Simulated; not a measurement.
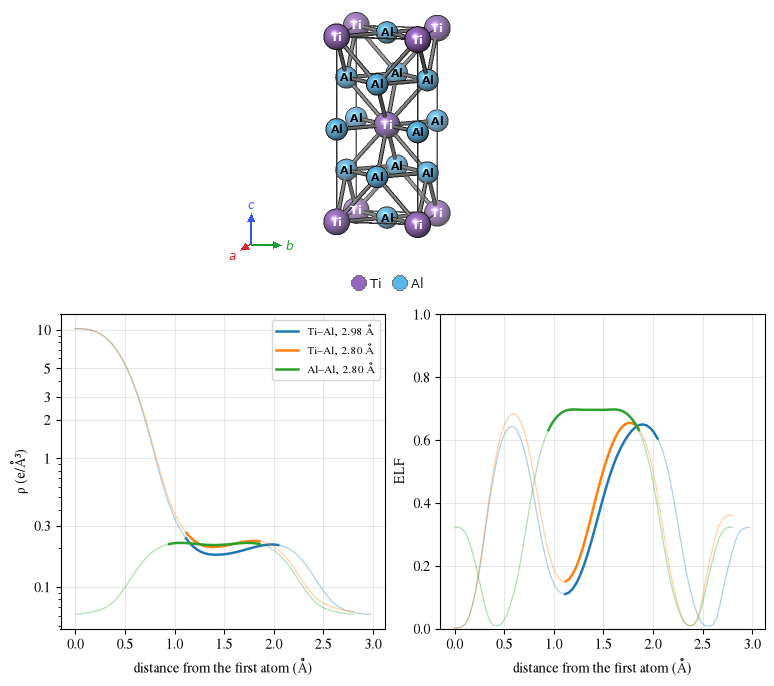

*TiAl$_{3}$. Valence pseudo-density and ELF along straight lines between neighbouring atoms. Thin, pale parts lie inside the atomic spheres. The structure is drawn too.*

Space group I4/mmm; a structure from a database of computed crystals, not necessarily the ambient phase; changed on purpose from its base cell (equal strain along all axes, cell held, atoms relaxed: +3.0 %); computed pressure about −8 GPa in this cell; computed without spin polarisation.

Method: DFT PBE, scalar-relativistic, plane waves, PAW.

Core electrons are frozen (PAW), and the valence fields are smoothed inside the atomic spheres.

Input

```
crystal:
  lattice:
    - [3.9607072643, 0.0, 0.0]
    - [0.0, 3.9607072643, 0.0]
    - [0.0, 0.0, 8.8814938803]
  atoms:
    - { symbol: Ti, position: [0.0, 0.0, 0.0] }
    - { symbol: Ti, position: [0.5, 0.5, 0.5] }
    - { symbol: Al, position: [0.5, 0.5, 0.0] }
    - { symbol: Al, position: [0.0, 0.5, 0.25] }
    - { symbol: Al, position: [0.5, 0.0, 0.25] }
    - { symbol: Al, position: [0.0, 0.0, 0.5] }
    - { symbol: Al, position: [0.5, 0.0, 0.75] }
    - { symbol: Al, position: [0.0, 0.5, 0.75] }
basis:
  ecutwfc: 420
kpoints:
  mp_grid: { grid: [10, 10, 4] }
hamiltonian:
  xc: pbe
scf:
  occupations: { method: gaussian, width: 0.1 }
output:
  forces: true
  stress: true
  eigenvalues: true
  write_density: true
  write_potential: true
  elf: true
  volumetric_format: npy
```

Launched as:

```sh
dft run input.yaml --threads 1 --pin off --max-ram 2560MiB --backend cpu --events-out ev --progress --plain --runs-dir out
```

Below, planes, directions and counts refer to the conventional cell (a = 3.96 Å, b = 3.96 Å, c = 8.88 Å, α = 90.00°, β = 90.00°, γ = 90.00°).

Q: Compare the contacts.

A: Ti–Al (2.98 Å): ρ is about 0.18 e/Å³ halfway; the ELF is about 0.40 at the midpoint.
Ti–Al (2.80 Å): the density is about 0.2 e/Å³ at the midpoint; the ELF is about 0.40 at the midpoint.
Al–Al (2.80 Å): ρ is about 0.21 e/Å³ halfway; the ELF peaks at about 0.70 between the atoms.

Run time: a run of the PBE single point behind this (8 atoms in its input) needed 15 s of wall time on one thread of Arm Neoverse V2, with a peak memory of 0.46 GiB. The host was shared, and the program was a development build.
